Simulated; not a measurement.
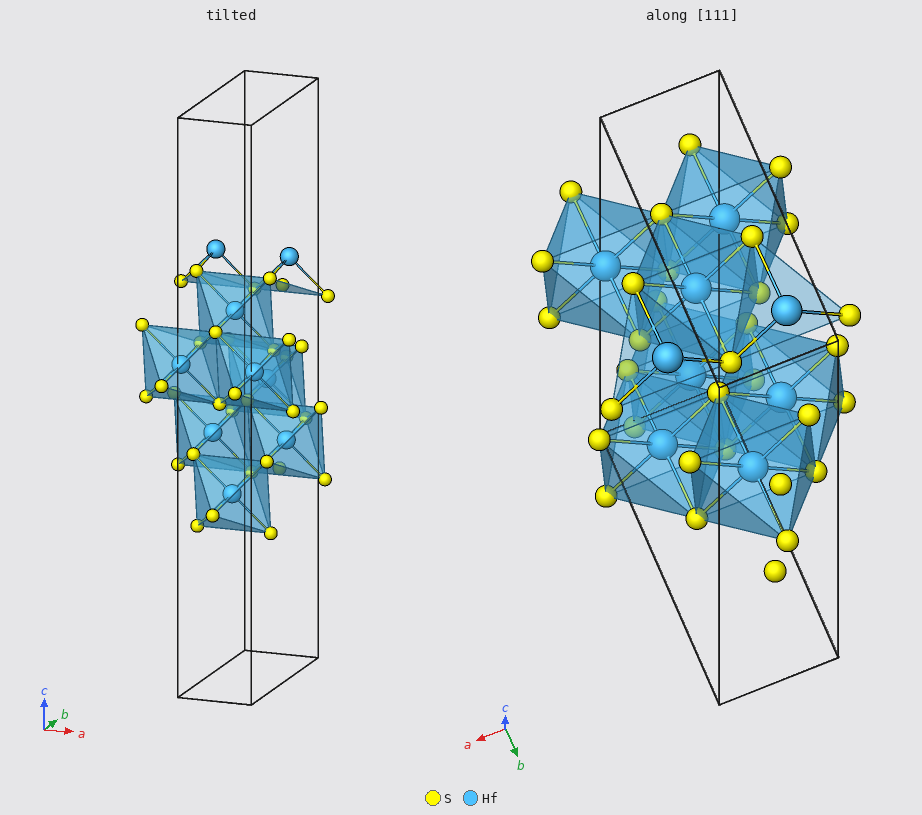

This polyhedral model is shown slightly off an axis and along [111]. Thin lines show the simulation cell, with boundary atoms drawn in all their periodic places. Some atoms of the next cells are drawn as well.

What can be read from this drawing?

- It has the composition HfS$_{2}$.
- Atoms per cell: 18 (6 Hf, 12 S).
- The coordination, counted out to bonding distance, is Hf 3 to 6 (mean 5.5) and S 1 to 3 (mean 2.8). Some metal-metal contacts may not be counted.
- The bonds build HfS2 chains along [100].

Starting structure: a structure based on an entry of the Materials Project, from which, or from its relaxed cell, a slab was cut. Earlier steps of the study, as a rule a relaxation of our own, may have changed the cell and positions, so they can lie some per cent off the listed ones. It was the input of a calculation with the program.

At this level of theory the run's own cell isn't at rest (forces up to 1.8 eV/Å), so its distances can differ from those at equilibrium, the more so the softer the solid.

Timing: the PBEsol single point behind this (18 atoms in its input) took 81 s on 2 threads of Intel Xeon at 2.7 GHz, with a peak memory of 1.8 GiB. The host was shared, so the time is rough. The program was a development build.
